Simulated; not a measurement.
System: InGaAs₂, space group P-4m2 (No. 115).

The given structure:
```
CELL_PARAMETERS angstrom
4.22500 0.00000 0.00000
0.00000 4.22500 0.00000
0.00000 0.00000 5.96215
ATOMIC_POSITIONS crystal
In 0.00000 0.00000 0.50000
Ga 0.50000 0.50000 0.00000
As 0.50000 0.00000 0.76848
As 0.00000 0.50000 0.23153
```

Displacement pattern for amplitude 1 (x, y, z for each atom, in the order of the cell):
| atom | x | y | z |
| --- | --- | --- | --- |
| In1 | 0.51 | −0.27 | 0.00 |
| Ga2 | −0.34 | 0.18 | 0.00 |
| As3 | −0.97 | −0.26 | 0.00 |
| As4 | 0.50 | 0.50 | 0.00 |

Method: a normal mode of the cell frozen into a crystal at growing amplitude, by plane-wave density functional theory with PAW datasets, free energies less that of the undisturbed cell; scalar-relativistic. Level: r2SCAN, no spin polarisation.

wave cutoff 500 eV; k mesh 8×8×6; occupations Gaussian; smearing width 0.03 eV; k shift (0, 0, 0) (mesh steps); start as given.

The points at mode amplitude −0.09, −0.03, 0.06 and 0.12 follow from computed ones by symmetry.

What does the calculation give for the energy change against mode amplitude? The mode amplitude takes the values −0.120, −0.090, −0.060, −0.030, 0.000, 0.015, 0.030, 0.045, 0.060, 0.075, 0.090, 0.105, 0.120 Å.

The energy rises on both sides of the starting structure, which is therefore the lowest of these points. The energy change is 188.5 meV/cell at mode amplitude −0.120 Å and 188.5 meV/cell at 0.120 Å; the lowest computed point is at mode amplitude 0.000 Å (0.0 meV/cell), and no other minimum shows. The harmonic force constant k (E = k x²/2 near the start) is 26.1 eV/Å². The phonon wavenumber is 210 cm⁻¹.

```json
{"mode amplitude, largest move (Å)": "-0.120", "energy change (meV/cell)": "188.5"}
{"mode amplitude, largest move (Å)": "-0.090", "energy change (meV/cell)": "105.8"}
{"mode amplitude, largest move (Å)": "-0.060", "energy change (meV/cell)": "47.0"}
{"mode amplitude, largest move (Å)": "-0.030", "energy change (meV/cell)": "11.7"}
{"mode amplitude, largest move (Å)": "0.000", "energy change (meV/cell)": "0.0"}
{"mode amplitude, largest move (Å)": "0.015", "energy change (meV/cell)": "2.9"}
{"mode amplitude, largest move (Å)": "0.030", "energy change (meV/cell)": "11.7"}
{"mode amplitude, largest move (Å)": "0.045", "energy change (meV/cell)": "26.4"}
{"mode amplitude, largest move (Å)": "0.060", "energy change (meV/cell)": "47.0"}
{"mode amplitude, largest move (Å)": "0.075", "energy change (meV/cell)": "73.4"}
{"mode amplitude, largest move (Å)": "0.090", "energy change (meV/cell)": "105.8"}
{"mode amplitude, largest move (Å)": "0.105", "energy change (meV/cell)": "144.1"}
{"mode amplitude, largest move (Å)": "0.120", "energy change (meV/cell)": "188.5"}
```

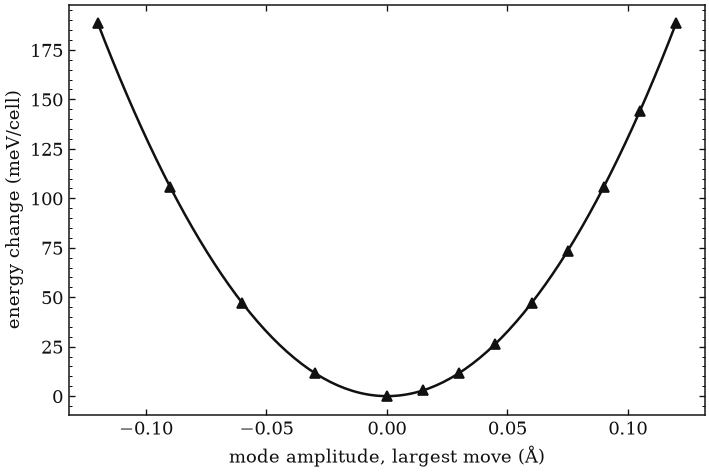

Limits of the calculation: reference crystal is not relaxed.

Time and hardware: 9 of the runs behind this (r2SCAN single point; inputs of 4 atoms) took 57 to 93 s of wall time each (median 58 s), on 1 to 2 threads of Intel Xeon Platinum 8259CL (Skylake/Cascade Lake) or Intel Xeon at 2.5 GHz (Skylake/Cascade Lake). Launch command of the longest: `dft run input.yaml --threads 1 --pin off --max-ram 2560MiB --backend cpu --events-out ev --progress --plain --runs-dir out`. The hosts were shared, so the times are rough. The program was a development build.
